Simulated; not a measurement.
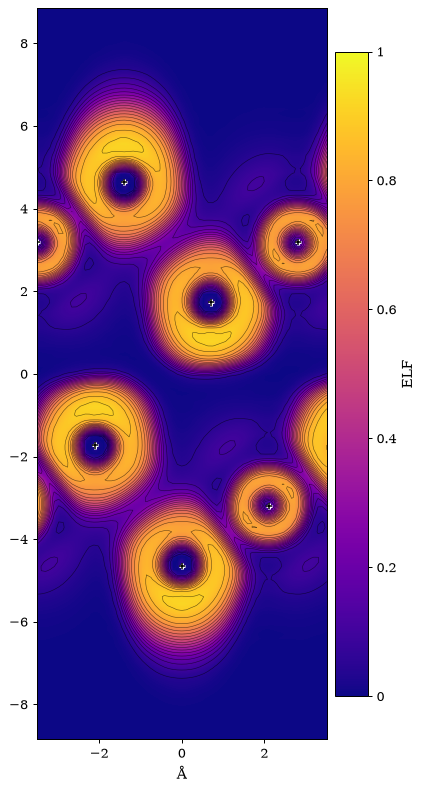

The electron localisation function on a plane through atoms (crosses mark nuclei in the plane).

Level of theory: DFT PBE+D3(BJ), scalar-relativistic, plane waves, PAW.

Candidates:
A. ZrS₂ (slab), a = 3.65 Å, b = 3.65 Å, c = 23.33 Å, α = 90.00°, β = 90.00°, γ = 120.00°. A point of a scan over the structure, not its minimum; PAW files of the earlier set (soft_1).
B. Zn₄NO₄ (slab), a = 6.54 Å, b = 6.54 Å, c = 15.50 Å, α = 90.00°, β = 90.00°, γ = 120.00°. A point of a scan over the structure, not its minimum; PAW files of the earlier set (soft_1); spin-polarised.
C. Te₂Mo (slab), a = 3.44 Å, b = 3.44 Å, c = 19.26 Å, α = 90.00°, β = 90.00°, γ = 120.00°. Computed without spin polarisation; PAW files of the earlier set (soft_1).

### Which system is this?

Candidate A: ZrS₂ on the (110) plane of the calculation cell, a cut from vacuum to vacuum, which holds S and Zr. Zr–S (2.56 Å): the ELF peaks at about 0.85 in the valence shell of S, 0.8 Å from its nucleus, and is about 0.40 at the midpoint.

Wall time of the runs: PBE+D3(BJ) single point (2 runs, 3 to 6 atoms), 2.1 to 26 s each on 1 to 2 threads; PBE+D3(BJ) relaxation (9 atoms), 94 s on 4 threads. They ran on Arm Neoverse V1 or Intel Xeon 6975P-C (Granite Rapids). Each time covers all that its run computed. The hosts were shared with other jobs. The program was a development build.
